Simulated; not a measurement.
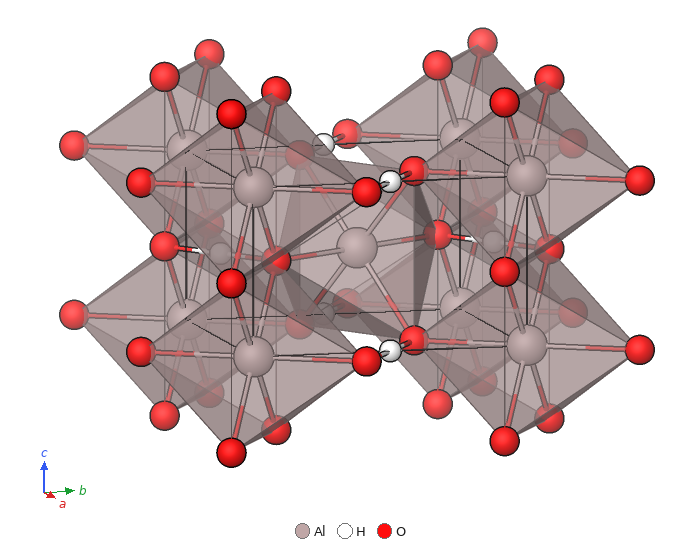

This polyhedral model is shown slightly off an axis. The wireframe shows the conventional unit cell. Some neighbours outside the box are added.

AlHO$_{2}$, space group Pnnm (No. 58), a = 4.148 Å, b = 4.683 Å, c = 2.832 Å, α = 90.00°, β = 90.00°, γ = 90.00°. The initial geometry was a structure listed in the Materials Project. Earlier steps of the study, as a rule a relaxation of our own, may have changed the cell and positions, so they can lie some per cent off the listed ones. It was run through an electronic-structure code as a DFT input.

This one geometry was computed with an electronic-structure code (DFT, plane waves, PAW) at four levels of theory: PBE0, PBE, HSE06 and r2SCAN. It was relaxed beforehand with r2SCAN.

### Which level gives the highest pressure at this volume, and what does that say about its equilibrium volume?

Highest: PBE (7.4 GPa), which points to the largest equilibrium volume. Lowest, with the smallest volume: PBE0 (-1.1 GPa) and HSE06 (-1.1 GPa). Levels within 0.5 GPa of each other can't be told apart.

### How does the band gap change with the level of theory?

PBE: a gap of 6.29 eV, direct; r2SCAN: a gap of 7.13 eV, direct; HSE06: a gap of 8.10 eV, direct; PBE0: a gap of 8.85 eV, direct.

### Collect the results in a table.

| level | cutoff (eV) | k-mesh of the run's cell | gap (eV) | pressure (GPa) |
| --- | --- | --- | --- | --- |
| PBE0 | 420 | 4×4×6 | 8.85 | -1.1 |
| PBE | 420 | 6×6×10 | 6.29 | 7.4 |
| HSE06 | 420 | 4×4×6 | 8.10 | -1.1 |
| r2SCAN | 500 | 6×6×10 | 7.13 | 0.0 |

Gaps are taken on the k-mesh, the band path or extra points of each run.

Wall-clock times with 8 atoms in the input: PBE band structure, 5.9 s; r2SCAN single point, 9.8 s; PBE0 single point, 83 s; HSE06 single point, 86 s. They ran on 4 threads of AMD EPYC (Zen 3). Launch command: `dft run input.yaml --threads 4 --pin off --max-ram 5529MiB --backend cpu --events-out ev --progress --plain --runs-dir out`. The times give a sense of scale, and aren't a controlled comparison. The hosts were shared, and the program was a development build.
